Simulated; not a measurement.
**Energy of Al₃GaN₄ along a shift of atoms along one path**

System: Al₃GaN₄ (P-4, 8 atoms in the cell).
Method: DFT r2SCAN, scalar-relativistic, plane waves, PAW, no spin polarisation.

The 6 runs differ only in the geometry, by a shift of atoms along one path in a fixed cell. The shift s is measured from run 4: Al1 moves along the Cartesian direction (0.00, 1.00, 0.00), and Al3, N5, N6, N7 and N8 with it in fixed proportion. The structure derives from a Materials Project entry.

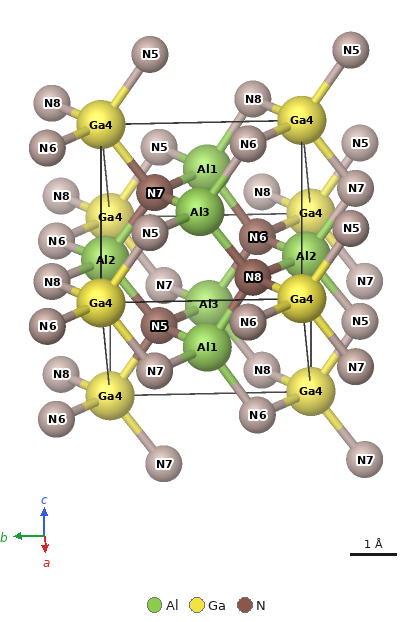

Figure 1. The structure of run 4 (ball-and-stick view of the cell of the calculation, seen at an oblique angle; neighbours outside the cell are drawn fainter; atoms are numbered from 1 in the order of the input). An atom can appear more than once, as a periodic image.

## Input of run 4
```yaml
crystal:
  lattice:
    - [4.4012372926, 0.0, 0.0]
    - [0.0, 4.4012372926, 0.0]
    - [0.0, 0.0, 4.4012372926]
  atoms:
    - { symbol: Al, position: [0.5, 0.4931837349, 0.0] }
    - { symbol: Al, position: [0.5, 0.0, 0.5] }
    - { symbol: Al, position: [0.0, 0.5068162651, 0.5] }
    - { symbol: Ga, position: [0.0, 0.0, 0.0] }
    - { symbol: "N", position: [0.7422453967, 0.7444581602, 0.2533290763] }
    - { symbol: "N", position: [0.7466709237, 0.2555418398, 0.7422453967] }
    - { symbol: "N", position: [0.2577546033, 0.7444581602, 0.7466709237] }
    - { symbol: "N", position: [0.2533290763, 0.2555418398, 0.2577546033] }
basis:
  ecutwfc: 500
kpoints:
  mp_grid: { grid: [6, 6, 6] }
hamiltonian:
  xc: r2scan
scf:
  occupations: { method: gaussian, width: 0.05 }
output:
  forces: true
  stress: true
  eigenvalues: true
```

Command:
```bash
dft run input.yaml --threads 2 --pin off --max-ram 5120MiB --backend cpu --events-out ev --progress --plain --runs-dir out
```

Run 2 differs from it as follows:
```diff
-    - { symbol: Al, position: [0.5, 0.4931837349, 0.0] }
+    - { symbol: Al, position: [0.5, 0.4795512048, 0.0] }
-    - { symbol: Al, position: [0.0, 0.5068162651, 0.5] }
+    - { symbol: Al, position: [0.0, 0.5204487952, 0.5] }
-    - { symbol: "N", position: [0.7422453967, 0.7444581602, 0.2533290763] }
-    - { symbol: "N", position: [0.7466709237, 0.2555418398, 0.7422453967] }
-    - { symbol: "N", position: [0.2577546033, 0.7444581602, 0.7466709237] }
-    - { symbol: "N", position: [0.2533290763, 0.2555418398, 0.2577546033] }
+    - { symbol: "N", position: [0.7378198698, 0.7444581602, 0.2489035494] }
+    - { symbol: "N", position: [0.7510964506, 0.2555418398, 0.7378198698] }
+    - { symbol: "N", position: [0.2621801302, 0.7444581602, 0.7510964506] }
+    - { symbol: "N", position: [0.2489035494, 0.2555418398, 0.2621801302] }
```

## Results, with one run withheld

| run | shift s of Al1 (Å) | free energy per atom, from the lowest run given (meV) | pressure (GPa) | gap on the mesh (eV) | force along the path (eV/Å) |
| --- | --- | --- | --- | --- | --- |
| 1 | −0.0750 | 19.50 | −0.11 | 3.95 | 3.025 |
| 2 | −0.0600 | ? | ? | ? | ? |
| 3 | −0.0450 | 9.76 | −0.06 | 3.98 | 2.166 |
| 4 | 0.0000 | 1.22 | −0.01 | 4.00 | 0.868 |
| 5 | 0.0150 | 0.00 | 0.00 | 4.01 | 0.434 |
| 6 | 0.0900 | 6.10 | −0.04 | 3.99 | −1.735 |

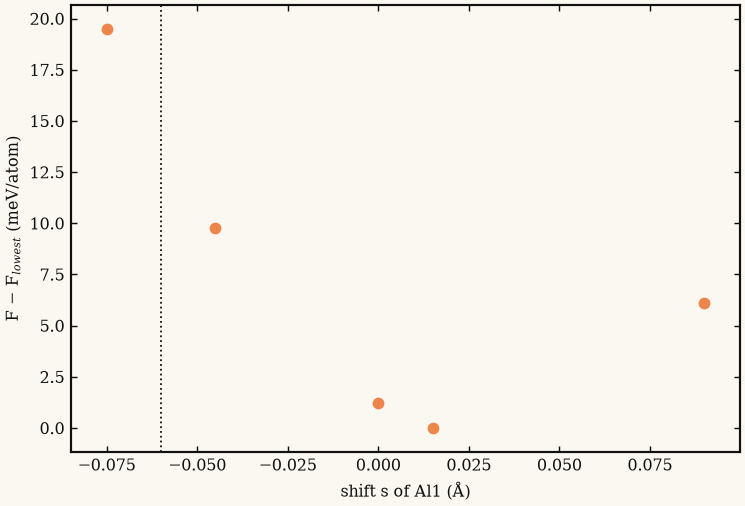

Figure 2. Free energy per atom of the runs given; the dotted line marks run 2.

Fit the runs given and predict run 2.

A cubic polynomial in the coordinate, fitted to the 5 runs given, misses them by under 0.01 meV per atom. With x = s + 0.0030, it reads F = 1.5636 − 119.43 x + 1804.5 x² + 44.659 x³ (meV per atom). At run 2 it gives 14.23 meV per atom, and the run itself gives 14.22. The slope of the fit gives a force −dF/ds of 2.598 eV/Å along the path (summed over the atoms that move), and the printed forces give 2.597 eV/Å. The fit has its minimum at s = 0.0301 Å. The gap on the mesh lies between 3.95 eV (run 1) and 4.01 eV (run 5); run 2 has 3.97 eV. These are gaps of this functional on this mesh, which can miss the band edges; they aren't the measured gap.

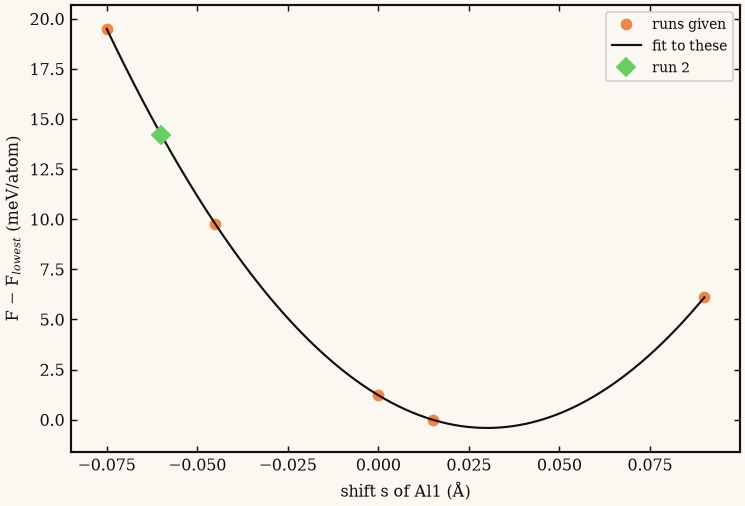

Figure 3. The fit and the withheld run.

## Output, shortened to warnings, some set-up lines, iterations and results (run 2)
```
Basis set: ecut = 500 eV, 2109 PW (Γ), exchange–correlation on 144×144×144 points (64 copies of the dense FFT grid, shifted against one another)
Symmetry: 4 space group operations
k-points: 44 of 216 (time reversal used)
Initial density: superposition of atomic densities (neutral atoms: chi_scale 0, normalization atom), corrected by the library's trained network
[...]
SCF iter   1: F=—  HF=-6961.325927 eV  |F-HF|=—  |Δ(HF+E_count)|=         —  Δρ=8.35e-3  dr2=4.65e-2  dr2_τ=5.57e-1  ethr=1.77e-3  ⟨swp⟩=7.4  Hψ=6686  notcnv=0
SCF iter   2: F=—  HF=-6961.570344 eV  |F-HF|=—  |Δ(HF+E_count)|=   2.44e-1  Δρ=5.15e-3  dr2=1.81e-2  dr2_τ=3.61e-4  ethr=1.11e-4  ⟨swp⟩=2.2  Hψ=2753  notcnv=0  defer=165
SCF iter   3: F=—  HF=-6961.568305 eV  |F-HF|=—  |Δ(HF+E_count)|=   2.04e-3  Δρ=2.55e-3  dr2=2.63e-3  dr2_τ=2.90e-4  ethr=4.31e-5  ⟨swp⟩=2.0  Hψ=2086  notcnv=0  defer=121
SCF iter   4: F=—  HF=-6961.567459 eV  |F-HF|=—  |Δ(HF+E_count)|=   8.46e-4  Δρ=4.09e-4  dr2=8.44e-5  dr2_τ=3.44e-5  ethr=6.26e-6  ⟨swp⟩=2.4  Hψ=2108  notcnv=0  defer=121
SCF iter   5: F=—  HF=-6961.567476 eV  |F-HF|=—  |Δ(HF+E_count)|=   1.74e-5  Δρ=1.27e-4  dr2=1.31e-5  dr2_τ=5.12e-7  ethr=2.01e-7  ⟨swp⟩=2.8  Hψ=2059  notcnv=0  defer=121
SCF iter   6: F=—  HF=-6961.567479 eV  |F-HF|=—  |Δ(HF+E_count)|=   3.10e-6  Δρ=5.10e-5  dr2=1.92e-6  dr2_τ=1.27e-7  ethr=3.13e-8  ⟨swp⟩=2.0  Hψ=2023  notcnv=0  defer=121
SCF iter   7: F=-6961.567479 eV  HF=-6961.567479 eV  |F-HF|=1.50e-8  |Δ(HF+E_count)|=   2.09e-7  Δρ=5.91e-6  dr2=2.30e-8  dr2_τ=2.02e-9  ethr=2.38e-10  ⟨swp⟩=9.0  Hψ=5730  …
SCF 1 converged in 7 iterations: F = -6961.567479 eV  dr2 = 2.30e-8
SCF converged after 7 iterations
Free energy (F): -6961.567479 eV
Harris-Foulkes:  -6961.567479 eV  (|F-HF|=1.50e-8)
Internal energy: -6961.567479 eV  (E = F + TS)
E sigma→0 (E₀):  -6961.567479 eV
Fermi energy:    9.398654 eV
--- Per-component energies (eV) ---
  E_band       = 6.087447
  E_kinetic    = 728.231372
  E_local      = -3071.203146  (includes V_loc(G=0)·N_el)
  E_nonlocal   = 639.269981
  E_hartree    = 1353.141616
  E_xc         = -418.214495
  E_vxc        = -500.946034  (∫ρ·V_xc dr)
  E_paw        = -3944.512422  (= ΣΔE_a)
  E_vpaw       = -522.586152  (= ΣTr[D̂ρ^β])
  E_aug_tail   = 0.000036  (compensation charges beyond the density's cutoff)
  E_vtau       = 27.037721  (kinetic-family band-sum trace: ∫τ·v_τ [+ j·A + Jᵃ·Aᵃ] dr)
  E_ewald      = -2247.328769
  E_core_change = -0.951652  (= ΣΔE_core)
  E_smearing   = -0.000000  (= −TS)
  E_closure    = 0.000000  (closes the sum)
  Σ components = -6961.567479   (vs F -6961.567479, Δ=0.00e0)
--- Forces (eV/Å), atoms counted from 1 ---
  atom   1  Al    -0.00000000     1.06153013     0.00000000
  atom   2  Al    -0.00000000     0.00000000     0.00000000
  atom   3  Al    -0.00000000    -1.06153013     0.00000000
  atom   4  Ga    -0.00000000     0.00000000     0.00000000
  atom   5  N      0.17844694     0.00101987     0.18617684
  atom   6  N     -0.18617684    -0.00101987     0.17844694
  atom   7  N     -0.17844694     0.00101987    -0.18617684
  atom   8  N      0.18617684    -0.00101987    -0.17844694
  max |Σ_I F_I| component: 1.11e-16 eV/Å
--- Stress (GPa, compression-positive) ---
        0.065865       0.000000       0.000087
        0.000000      -0.375357      -0.000000
       -0.000087      -0.000000       0.065865
  P = ⅓ Tr σ = -0.0812 GPa (-0.812 kbar)
```

Run times: 6 timed runs behind this (r2SCAN single point; inputs of 8 atoms) took 23 s of wall time each, on 2 threads of Arm Neoverse V1. The hosts were shared, and the program was a development build.
